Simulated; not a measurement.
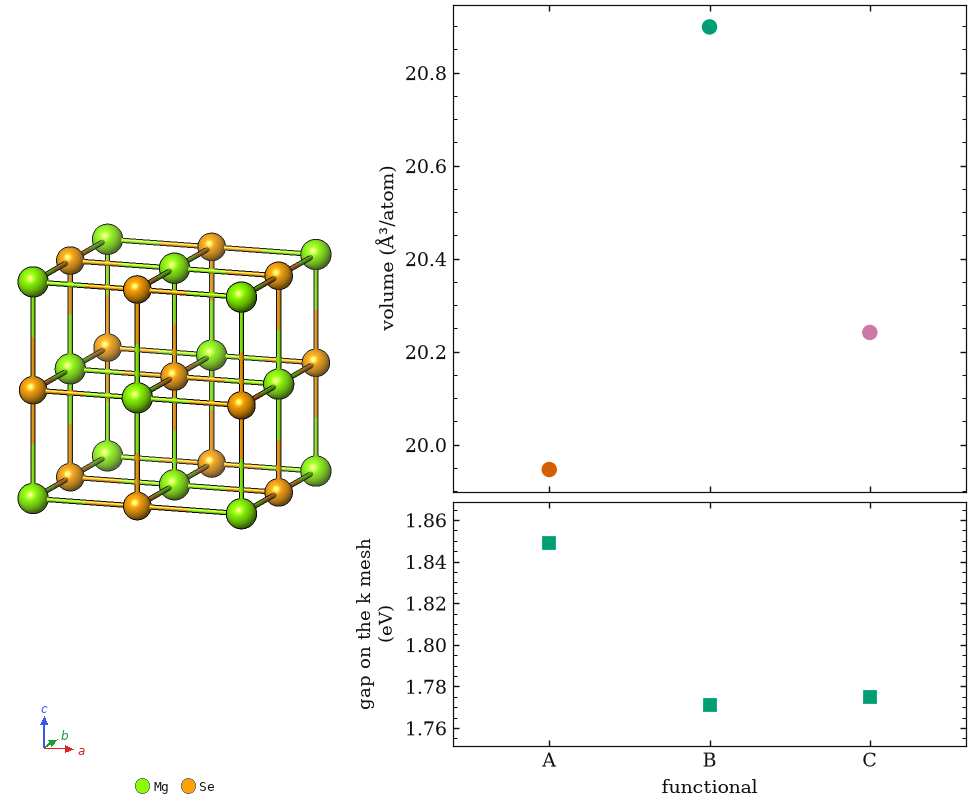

The figure shows the volume by functional, with the gap on the k mesh below, for MgSe, space group Fm-3m (No. 225). The labels are replaced by letters. In alphabetical order the cases are: PBE; PBE+D3(BJ); PBEsol. The conventional cell is drawn beside the plot.

The cell holds 2 atoms.

Method: volume and cell lengths of one structure relaxed by several density functionals; plane waves with PAW datasets, Γ-centred k mesh. All runs: no spin polarisation.

occupations Gaussian; smearing width 0.02 eV.

The space group named is that of the starting cell.

> Which letter stands for which functional?

A: PBE+D3(BJ) (19.9 Å³/atom); B: PBE (20.9 Å³/atom); C: PBEsol (20.2 Å³/atom).

Run times: 3 of the runs behind this (inputs of 2 atoms) took 4.7 to 5.7 s of wall time each, on one thread of Arm Neoverse V2. The hosts were shared, and the program was a development build.
